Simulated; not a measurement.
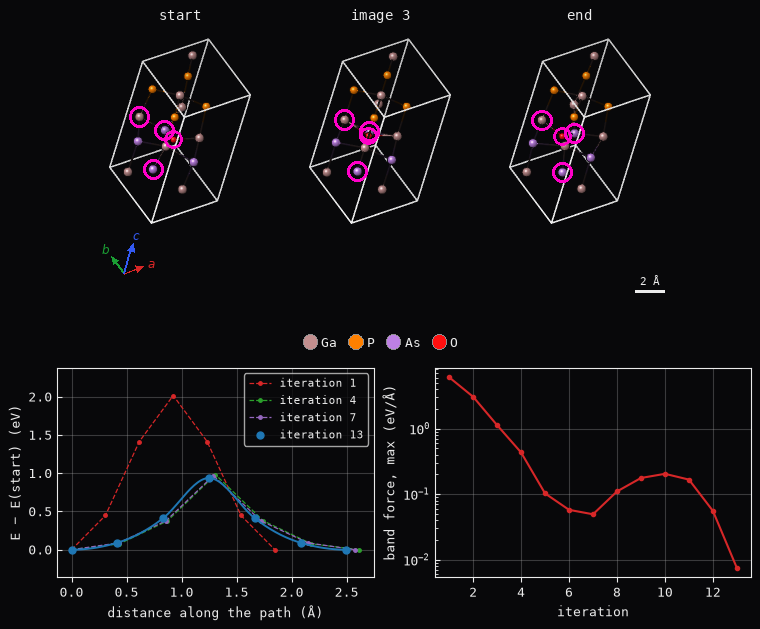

A search for the minimum-energy path of a defect cell of composition Ga₈As₄P₄O (17 atoms in the cell) by the nudged elastic band. Images are numbered from 0 (start) to 6 (end). The plot follows the band through its iterations. Style: ball-and-stick. Shown: the reduced simulation cell (origin moved), from a free direction. The atoms that move most are ringed. Lengths and directions refer to the drawn axes. Bonds to atoms that aren't drawn are left out.

Theory: DFT PBEsol, scalar-relativistic, plane waves, PAW.

Input file:
```yaml
crystal:
  lattice:
    - [3.9221596206, 6.7933797383, 0.0]
    - [-3.9221596206, 6.7933797383, 0.0]
    - [0.0, 4.5289198255, 6.4086276918]
  atoms:
    - { symbol: Ga, position: [-0.0017679396, 0.0191000995, 0.9797214164] }
    - { symbol: Ga, position: [0.0023908594, 0.5012015028, 1.0012956493] }
    - { symbol: Ga, position: [0.5069617941, -0.0108427599, 1.0005187635] }
    - { symbol: Ga, position: [0.5026023742, 0.5195829587, 0.986780185] }
    - { symbol: Ga, position: [0.5138271788, 0.4392105058, 0.538018627] }
    - { symbol: Ga, position: [0.4857487884, 0.9513820376, 0.5100341653] }
    - { symbol: Ga, position: [0.9639772461, 0.5549553591, 0.5021952641] }
    - { symbol: Ga, position: [1.0071848113, 0.997695078, 0.5077635072] }
    - { symbol: P, position: [0.3755385287, 0.3594879167, 0.9011356925] }
    - { symbol: P, position: [0.3707205571, 0.8869508785, 0.8662002567] }
    - { symbol: P, position: [0.873017809, 0.3926857493, 0.8676570214] }
    - { symbol: P, position: [0.8784909135, 0.8736633457, 0.8753052516] }
    - { symbol: As, position: [0.8430400344, 0.9316532862, 0.3603111016] }
    - { symbol: As, position: [0.8845331824, 0.3749192632, 0.3835227667] }
    - { symbol: As, position: [0.3788766226, 0.814153901, 0.3775411557] }
    - { symbol: As, position: [0.3396534418, 0.4310610941, 0.3622371329] }
    - { symbol: O, position: [0.3078818225, 0.2037011159, 0.3985328939] }
basis:
  ecutwfc: 420
  xc_grid: 2
kpoints:
  mp_grid: { grid: [2, 2, 2], shift: [0.0, 0.0, 0.0] }
hamiltonian:
  xc: pbesol
scf:
  occupations: { method: gaussian, width: 0.02 }
output:
  forces: true
neb:
  images: 5
  f_tol: 0.05
  max_iterations: 70
  order_check: false
  final_atoms:
    - { symbol: Ga, position: [0.0191000995, -0.0017679396, 0.9797214164] }
    - { symbol: Ga, position: [-0.0108427599, 0.5069617941, 1.0005187635] }
    - { symbol: Ga, position: [0.5012015028, 0.0023908594, 1.0012956493] }
    - { symbol: Ga, position: [0.5195829587, 0.5026023742, 0.986780185] }
    - { symbol: Ga, position: [0.4392105058, 0.5138271788, 0.538018627] }
    - { symbol: Ga, position: [0.5549553591, 0.9639772461, 0.5021952641] }
    - { symbol: Ga, position: [0.9513820376, 0.4857487884, 0.5100341653] }
    - { symbol: Ga, position: [0.997695078, 1.0071848113, 0.5077635072] }
    - { symbol: P, position: [0.3594879167, 0.3755385287, 0.9011356925] }
    - { symbol: P, position: [0.3926857493, 0.873017809, 0.8676570214] }
    - { symbol: P, position: [0.8869508785, 0.3707205571, 0.8662002567] }
    - { symbol: P, position: [0.8736633457, 0.8784909135, 0.8753052516] }
    - { symbol: As, position: [0.9316532862, 0.8430400344, 0.3603111016] }
    - { symbol: As, position: [0.814153901, 0.3788766226, 0.3775411557] }
    - { symbol: As, position: [0.3749192632, 0.8845331824, 0.3835227667] }
    - { symbol: As, position: [0.4310610941, 0.3396534418, 0.3622371329] }
    - { symbol: O, position: [0.2037011159, 0.3078818225, 0.3985328939] }
```

Run as
```bash
dft run input.yaml --threads 4 --pin off --max-ram 8192MiB --backend cpu --events-out ev --progress --plain --runs-dir out
```

Question: Did the band converge, and can the barrier be trusted?

Answer: The run is converged, with reservations. The band converged in 13 iterations. The largest component of the band force went from 6.1 to 0.0075 eV/Å. The climbing image converged on the top of the path. Its curvatures weren't checked. The first iteration put the highest image at 2.02 eV. The two ends have the same energy, and the highest point, image 3, lies 0.94 eV above the start.

Limits of the set-up: the periodic images lie only 7.8 Å apart, so the values are limited by the cell's size.

The run took 3.3 min on 4 threads of Intel(R) Xeon(R) 6975P-C (Granite Rapids) (shared host), peak memory 2.4 GiB.
